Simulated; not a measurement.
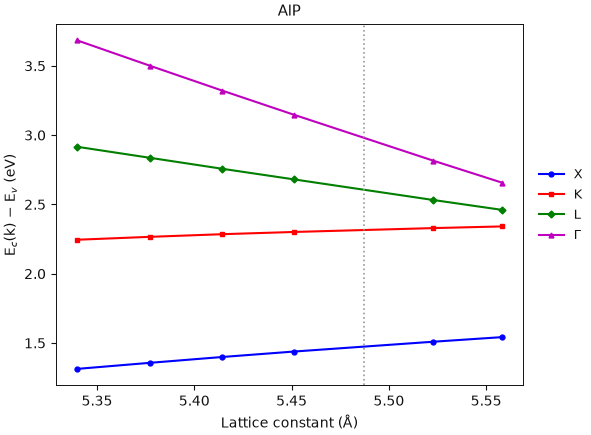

Lowest conduction level at each named k point, counted from the valence-band top at Γ. One run is left out (dotted line).

System: zincblende AlP, space group F-43m (No. 216), 2 atoms in the primitive cell. The cell is scaled uniformly. Level of theory: LDA, built-in PAW, no spin polarisation, no spin-orbit coupling, 8×8×8 k mesh, 420 eV cutoff, Fermi-Dirac smearing of 0.05 eV.

| cell | X (eV) | K (eV) | L (eV) | Γ (eV) |
| --- | --- | --- | --- | --- |
| a = 5.340 Å | 1.31 | 2.25 | 2.92 | 3.68 |
| a = 5.377 Å | 1.36 | 2.27 | 2.84 | 3.50 |
| a = 5.414 Å | 1.40 | 2.29 | 2.76 | 3.32 |
| a = 5.451 Å | 1.44 | 2.30 | 2.68 | 3.15 |
| a = 5.523 Å | 1.51 | 2.33 | 2.53 | 2.82 |
| a = 5.558 Å | 1.54 | 2.34 | 2.46 | 2.66 |

**What does the missing run, at a = 5.487 Å, give?**

Fits through the other points against the logarithm of the volume give 1.47 eV at X, 2.31 eV at K, 2.61 eV at L and 2.98 eV at Γ (straight lines). The run itself gives 1.48, 2.32, 2.61 and 2.98 eV, within 0.01 eV of the estimates.

The PAW data sets were made with another functional. LDA, GGA and most meta-GGA functionals understate gaps.

Wall times with 2 atoms in the input: LDA single point (6 runs), 0.84 to 1.2 s each; LDA band structure, 3.5 s. They ran on one thread of Intel Xeon at 2.3 GHz. This isn't a like-for-like benchmark. The hosts were shared, so the times are rough. The program was a development build.
